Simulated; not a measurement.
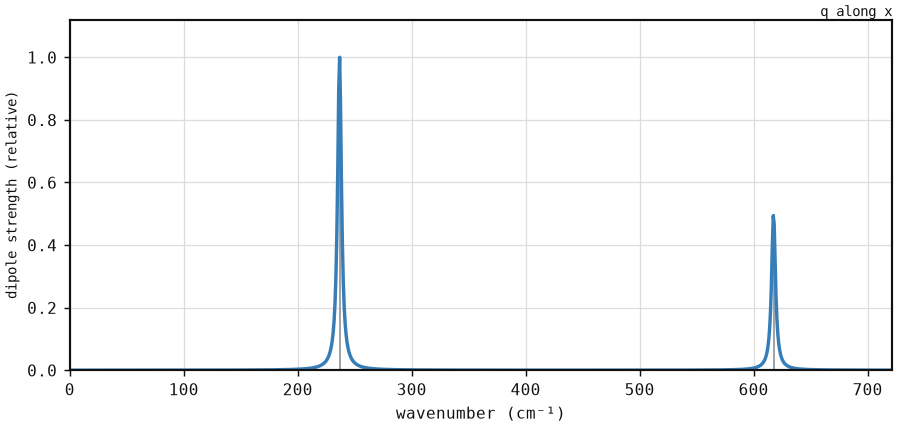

The plot gives the computed polar optical modes, transverse and longitudinal, approaching the zone centre along x. Lines are broadened by Lorentzians of 4.1 cm⁻¹ full width; the spectrum is scaled to its strongest line.

Method: optical phonons of an insulator on the approach to the zone centre along x, y and z with the field of polar modes, imaginary frequencies are negative; plane waves with PAW datasets. Level: PBE, no spin polarisation.

For which of these solids was it computed?
A. BN, F-43m (No. 216), 6.0 Å³/atom
B. HfO₂, Fm-3m (No. 225), 10.8 Å³/atom
C. ZnS, F-43m (No. 216), 20.2 Å³/atom

Answer. B, HfO₂: strongest line at 236.7, highest clear line at 617.5 cm⁻¹. The others give: BN, strongest line at 1026.5, highest clear line at 1261.6 cm⁻¹; ZnS, strongest line at 260.1, highest clear line at 326.6 cm⁻¹.

Timing: 3 timed runs behind this (PBE phonon) took 13 to 32 s of wall time each, on one thread of various AMD EPYC and Intel Xeon processors. The hosts were shared with other jobs. The program was a development build.
